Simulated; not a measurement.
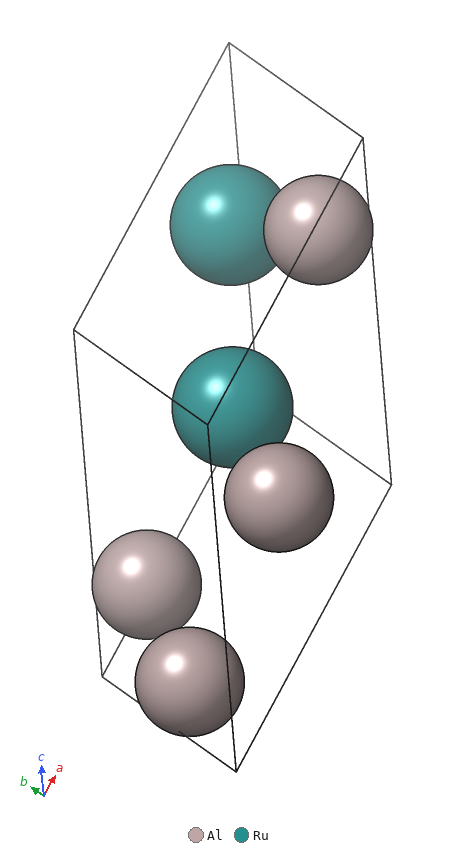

Shown here is a spheres-only view of the crystal, taken slightly off an axis. The wireframe shows the simulation cell.

The input:
```yaml
crystal:
  lattice:
    - [0.0, 3.8680185994, 4.3850793487]
    - [2.2800520196, 0.0, 4.3850793487]
    - [2.2800520196, 3.8680185994, 0.0]
  atoms:
    - { symbol: Al, position: [0.0789481736, 0.4210518264, 0.0789481736] }
    - { symbol: Al, position: [0.4210518264, 0.0789481736, 0.4210518264] }
    - { symbol: Al, position: [0.1710518264, 0.8289481736, 0.1710518264] }
    - { symbol: Al, position: [0.8289481736, 0.1710518264, 0.8289481736] }
    - { symbol: Ru, position: [0.75, 0.75, 0.75] }
    - { symbol: Ru, position: [0.5, 0.5, 0.5] }
basis:
  ecutwfc: 420
kpoints:
  mp_grid: { grid: [10, 10, 10] }
hamiltonian:
  xc: pbesol
scf:
  occupations: { method: gaussian, width: 0.03 }
output:
  forces: true
  stress: true
  eigenvalues: true
```
Run as:
```sh
dft run input.yaml --threads 2 --pin off --max-ram 5120MiB --backend cpu --events-out ev --progress --plain --runs-dir out
```

Run with DFT PBEsol, scalar-relativistic, plane waves, PAW and these settings: E_cut = 420 eV, k-grid 10×10×10, Gaussian smearing of 0.03 eV, no spin polarisation.

How large a gap does the method give, if there is one?

Answer. No gap: in this calculation bands cross the Fermi level.

Under what pressure is the structure?

Answer. The computed pressure is 12.4 GPa (compressed: it would expand). The stress isn't hydrostatic: its largest component is 16.1 GPa in size.

Origin of the cell: a structure listed in the Materials Project. The cell was then strained or its atoms displaced on purpose. It was run through an electronic-structure code as a DFT input.

At this level of theory the run's own cell isn't at rest (compressed, at 12 GPa), so its distances can differ from those at equilibrium, the more so the softer the solid.

Timing: the PBEsol single point behind this (6 atoms in its input) took 4.7 s of wall time on 2 threads of Intel Xeon 6975P-C (Granite Rapids), with a peak memory of 0.6 GiB. The host was shared, and the program was a development build.
